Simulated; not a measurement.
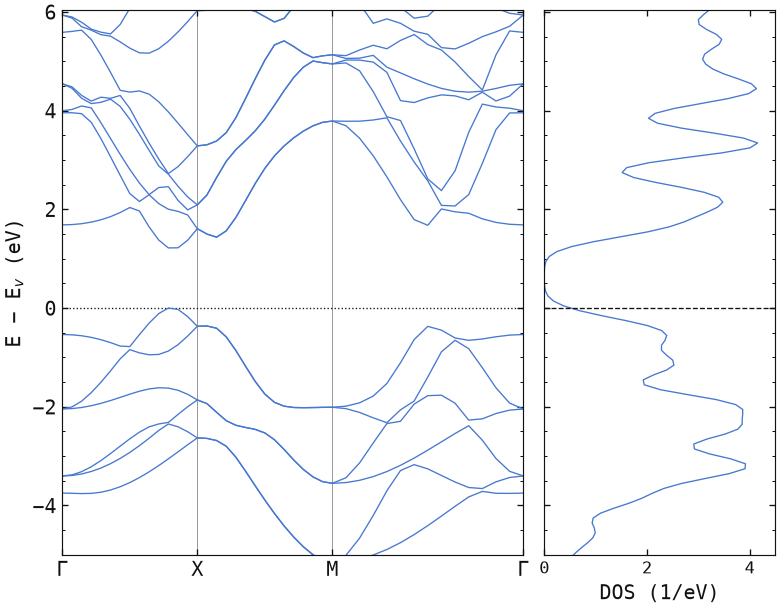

Band structure and density of states. Energies are counted from the top of the valence band. The DOS curve is built from the levels of the k mesh with Gaussians 0.55 eV wide, which also blur the band edges; ripples of that width can come from the mesh.

### Which of these calculations gave it?
A. a single layer of SnSe, 4 atoms in the cell; r2SCAN
B. a single layer of MoSO, 3 atoms in the cell, relaxed with r2SCAN; PBE
C. a single layer of BaBrF, 3 atoms in the cell, relaxed with r2SCAN; PBE

A. A semiconductor. The gap along this path is 1.22 eV and direct: both edges lie between Γ and X. The top valence band spans 2.0 eV and the lowest conduction band 2.6 eV. The direct gaps are 2.22 eV at Γ, 1.98 eV at X and 5.80 eV at M.

Level of theory: r2SCAN, built-in PAW, no spin polarisation, no spin-orbit coupling, 6×6×3 k mesh, 500 eV cutoff, Fermi-Dirac smearing of 0.05 eV.

Spin-orbit coupling is left out, which matters for Sn and Se. The PAW data sets were made with another functional. LDA, GGA and most meta-GGA functionals understate gaps.

Wall time of the runs: PBE band structure (2 runs, 3 atoms), 5.9 to 7.4 s each on 4 threads; r2SCAN band structure (4 atoms), 28 s on 2 threads. They ran on various AMD EPYC, Arm Neoverse and Intel Xeon processors. Each time covers all that its run computed. The hosts were shared, so the times are rough. The program was a development build.
